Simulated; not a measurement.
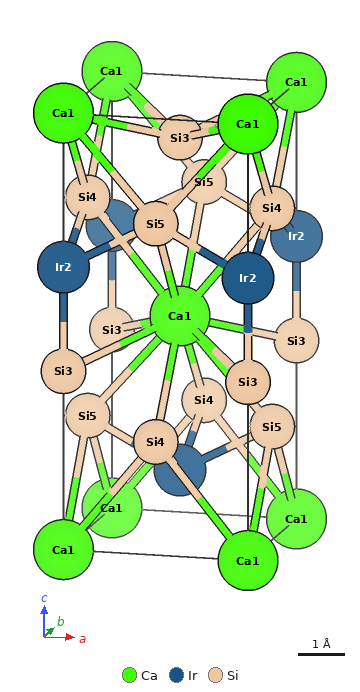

The starting point is crystalline CaSi3Ir (built on the CaSi3Ir-type type). The picture is a ball-and-stick view of the conventional cell (2 times the calculation's cell), seen slightly off an axis. Lengths and directions refer to the drawn axes.

Level of theory: DFT PBE, scalar-relativistic, plane waves, PAW. (plane-wave cutoff 420 eV; k-point mesh 10 × 10 × 10; occupations gaussian; smearing width 0.05 eV; no spin polarisation)

Change: The cell is strained by +3.0 % along c and none across it (volume +3.0 %), the atoms keeping their fractional coordinates. No relaxation follows.

> What is the effect?

Near-neighbour distances before and after: Ir–Si 2.361 → 2.432 Å, Ca–Si 3.321 → 3.381 Å, Ca–Si 3.183 → 3.236 Å, Ir–Si 2.382 → 2.398 Å. The space group stays I4mm (No. 107). The energy rises by 9.9 meV per atom. The pressure goes from 0.0 to −3.5 GPa. The principal stresses (compression positive) are −5.8 GPa along c and −2.3 GPa across it. The largest force is 0.26 eV/Å, on Si3, along +c.

The changed structure in the same view:

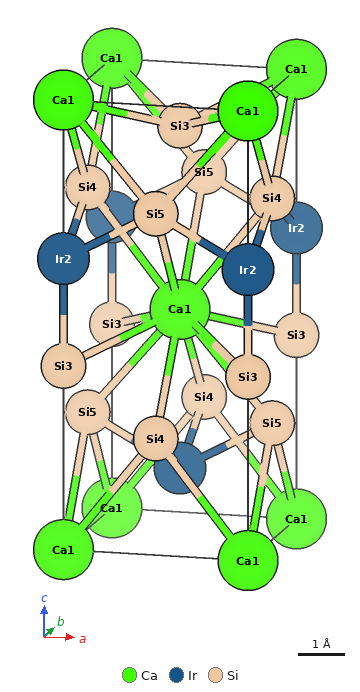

Wall-clock times with 5 atoms in the input: PBE single point, 5.2 s; PBE cell relaxation, 31 s. They ran on 4 threads of Arm Neoverse V2. The times give a sense of scale, and aren't a controlled comparison. The hosts were shared with other jobs. The program was a development build.
